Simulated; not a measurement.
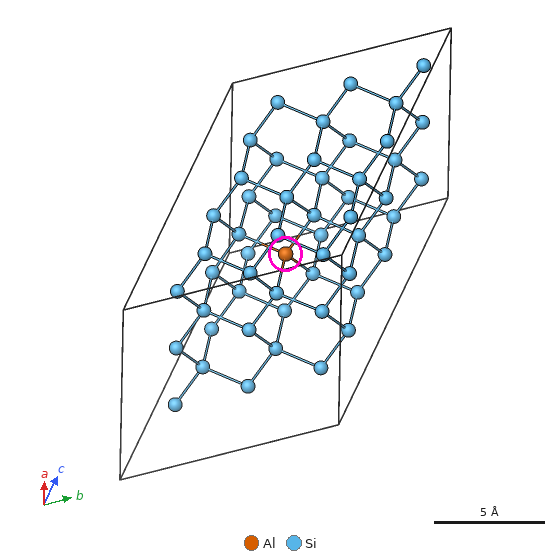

The crystal in a ball-and-stick representation, seen from a general direction. The wireframe shows the supercell. The host is Si, in a cell of 54 sites, and the cell carries a charge of +1. A ring marks the defect's site.

> How does this supercell depart from the perfect host?

Aluminium on a silicon site (a substitutional impurity). It is bonded to four Si in a tetrahedral arrangement at about 2.4 Å.

The atoms were relaxed in the host's cell with DFT PBE, scalar-relativistic, plane waves, PAW.

Cost: the PBE relaxation behind this (54 atoms in its input) took 11 s on 4 threads of Arm Neoverse V1, with a peak memory of 1 GiB. The machine was shared, so the time is rough. The program was a development build.
